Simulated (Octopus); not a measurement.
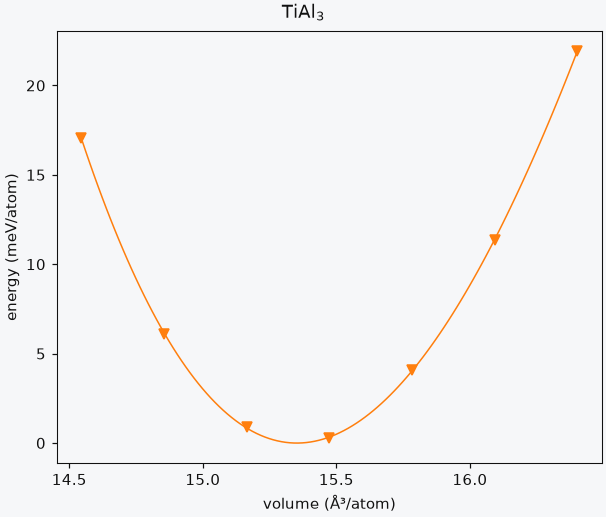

Calculation (Octopus 16.4): DFT on a real-space grid with pseudopotentials, no spin polarisation; energies at scaled volumes of the given cell, shape and fractions fixed, counted from the fit's minimum, third-order Birch-Murnaghan fit. Level: PBEsol.

- k mesh: 7×7×7
- occupations: Fermi–Dirac
- smearing width: 0.05 eV
- potentials: pseudodojo_pbesol
- program settings: grid points 34,34,34

Cell as given: a = 3.956 Å, b = 3.956 Å, c = 3.956 Å, α = 90.00°, β = 90.00°, γ = 90.00°; 4 atoms.

Energy against volume for TiAl₃, space group Pm-3m (No. 221).

A third-order Birch–Murnaghan fit gives V0 = 15.35 Å³/atom, B0 = 114 GPa and B′ = 5.9. The energy is 17.04 meV/atom at volume 14.55 Å³/atom and 21.92 meV/atom at 16.40 Å³/atom; the lowest computed point is at volume 15.47 Å³/atom (0.27 meV/atom), in a single well.

Cost: 8 timed runs behind this (PBEsol equation of state; inputs of 4 atoms) took 5.7 to 46 min of wall time each (median 6.6 min), on one thread of Arm Neoverse V2. The hosts were shared, so the times are rough.
